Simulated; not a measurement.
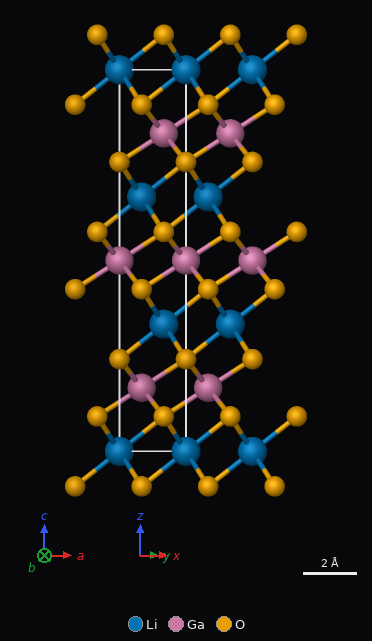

A scan of a crystal of LiGaO2 (R-3m): the ratio of the cell's length along z to its lengths across, counted as 1 for the reference, is changed at fixed volume (a c/a path), with the atoms kept at their fractional coordinates. x, y and z are the Cartesian axes of the input. The picture shows the reference cell. Style: ball-and-stick. Shown: the conventional cell (3 times the calculation's cell), repeated 2 × 2 × 1 with one cell outlined, along the b axis. Lengths and directions refer to the drawn axes.

The calculation used an electronic-structure code, DFT PBE, scalar-relativistic, plane waves, PAW. Settings: plane-wave cutoff 420 eV; k-point mesh 12 × 12 × 12; occupations gaussian; smearing width 0.05 eV; no spin polarisation. Energies (free energies at the smearing named) are counted from the cell as listed in its source, which wasn't relaxed.

```xyz
4
Lattice="1.4557 0.8404 4.8220 -1.4557 0.8404 4.8220 0.0000 -1.6808 4.8220" Properties=species:S:1:pos:R:3 pbc="T T T"
Li    0.0000    0.0000    0.0000
Ga    0.0000    0.0000    7.2330
O     0.0000    0.0000    3.4964
O     0.0000    0.0000   10.9696
```

Question: What energies does the calculation give (the relative ratio: 0.80, 0.85, 0.92, 0.96, 1.00, 1.05, 1.10, 1.20, 1.30)?

Answer:
```csv
axial ratio over its reference value,E − E(ref) (meV/atom)
0.80,167
0.85,93
0.92,24
0.96,5
1.00,0
1.05,14
1.10,49
1.20,181
1.30,387
```

Of the computed points the lowest is at the relative ratio 1.00, 0 meV/atom. The end points stand at 167 meV/atom (0.80) and 387 meV/atom (1.30). The unrelaxed reference is under a pressure of 6.1 GPa. The distortion keeps the space group R-3m. At the relative ratio 1.30 the cell of the drawing goes a 2.911 → 2.668 Å, b 2.911 → 2.668 Å, c 14.466 → 17.231 Å.

As a plot:

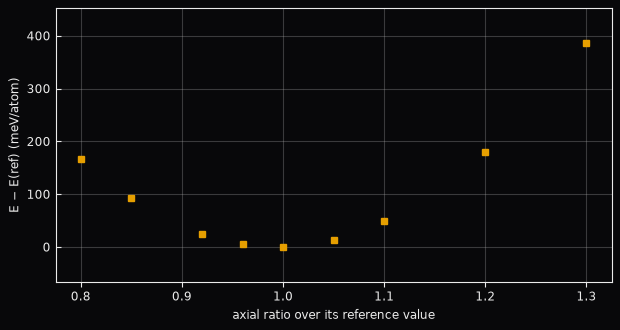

Time and hardware: 8 of the runs behind this (PBE single point; inputs of 4 atoms) needed 5.9 to 6.4 s of wall time each (median 6 s), on one thread (processor not recorded). The program was a development build.
